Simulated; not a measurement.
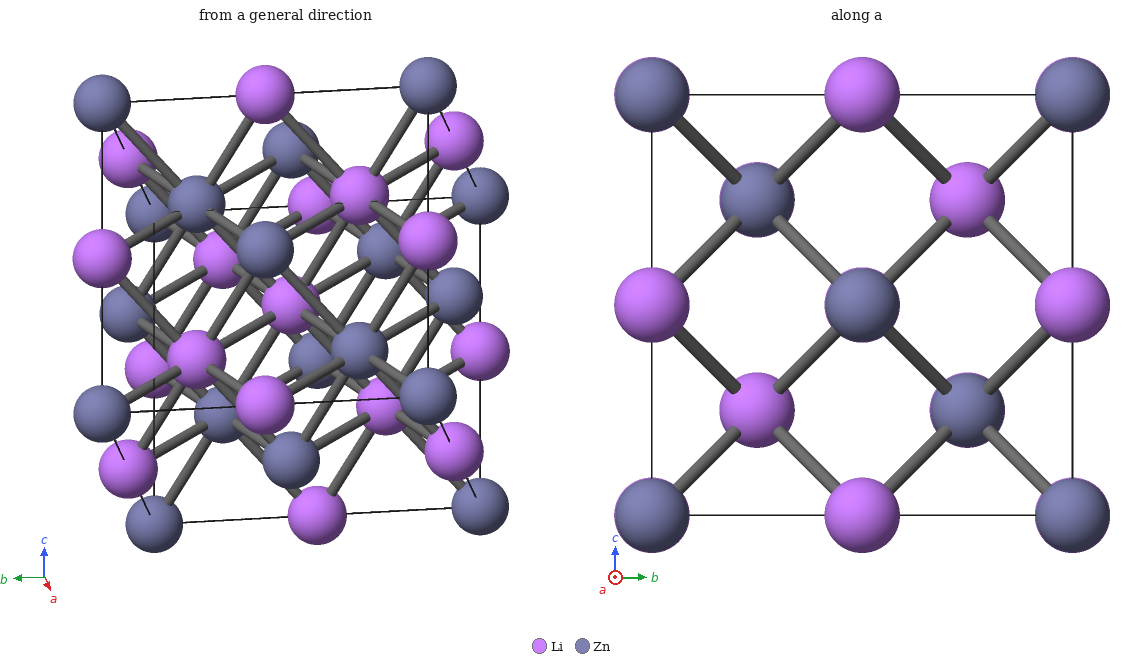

Structure drawing (ball-and-stick), viewed from a general direction and along the a axis. The conventional unit cell is drawn as a box.

Sticks mark Li–Li up to 2.99 Å, Li–Zn up to 2.99 Å, Zn–Zn up to 2.98 Å (cut-off distances).

What is the chemical formula?

LiZn. The cell holds 8 Li, 8 Zn, counting shared atoms by their share.

Give the coordination environment of Zn.

Four Li and four Zn in a cubic arrangement.

What kind of network do the bonds form?

The bonds build a three-dimensional framework.

The structure was taken from a structure listed in the Materials Project. The picture shows the end point of a geometry optimisation with DFT PBE, scalar-relativistic, plane waves, PAW.

Timing: the PBE cell relaxation behind this (4 atoms in its input) took 28 s of wall time on one thread of Intel Xeon Platinum 8488C (Sapphire Rapids). The host was shared, so the time is rough. The program was a development build.
